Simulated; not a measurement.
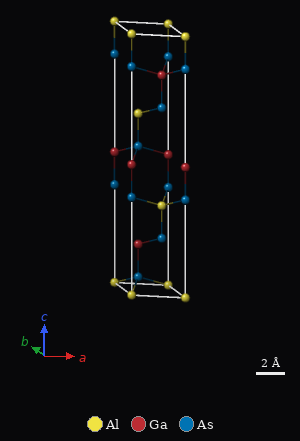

Phonons of a crystal of AlGaAs2, space group R3m (No. 160), at the zone centre. A ball-and-stick model of the conventional cell (3 times the calculation's cell), seen slightly off an axis. Lengths and directions refer to the drawn axes.

Level of theory: DFT r2SCAN, scalar-relativistic, plane waves, PAW.

Input
```yaml
crystal:
  lattice:
    - [2.0056614335, 1.1579691685, 6.5458783057]
    - [-2.0056614335, 1.1579691685, 6.5458783057]
    - [0.0, -2.3159383371, 6.5458783057]
  atoms:
    - { symbol: Al, position: [0.99975888, 0.99975888, 0.99975888] }
    - { symbol: Ga, position: [0.50012895, 0.50012895, 0.50012895] }
    - { symbol: As, position: [0.12484424, 0.12484424, 0.12484424] }
    - { symbol: As, position: [0.62526893, 0.62526893, 0.62526893] }
basis:
  ecutwfc: 500
kpoints:
  mp_grid: { grid: [12, 12, 12] }
hamiltonian:
  xc: r2scan
scf:
  occupations: { method: gaussian, width: 0.05 }
output:
  eigenvalues: true
phonons:
  method: fd
  supercell: [1, 1, 1]
  amplitude: 0.02
  eigenvectors: true
  dielectric: false
```

Launched with:
```bash
dft run input.yaml --threads 2 --pin off --max-ram 5120MiB --backend cpu --events-out ev --progress --plain --runs-dir out
```

Frequencies are those without the non-analytic (LO–TO) term.

### List the optical modes.

The calculation's cell holds 4 atoms, so there are 9 optical modes, in 6 levels. The optical modes span 3E + 3A₁. No level is unstable.

| level | symmetry | frequency (cm⁻¹) | activity |
| --- | --- | --- | --- |
| 1 | E | 71 | infrared- and Raman-active |
| 2 | A₁ | 215 | infrared- and Raman-active |
| 3 | A₁ | 246 | infrared- and Raman-active |
| 4 | E | 256 | infrared- and Raman-active |
| 5 | E | 359 | infrared- and Raman-active |
| 6 | A₁ | 365 | infrared- and Raman-active |

The displacement patterns (one member of each degenerate set):

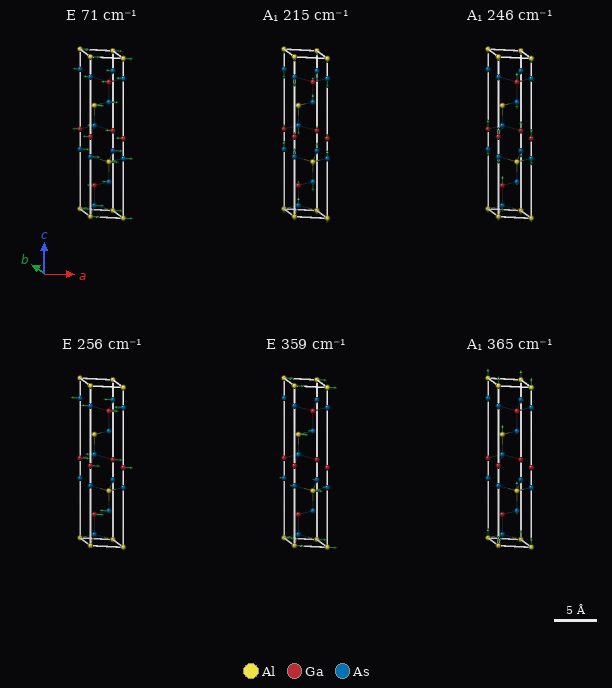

Cost: the r2SCAN phonon run behind this needed 6.5 min (wall time) on 2 threads of Intel Xeon 6975P-C (Granite Rapids), with a peak memory of 2.4 GiB. The host was shared with other jobs. The program was a development build.
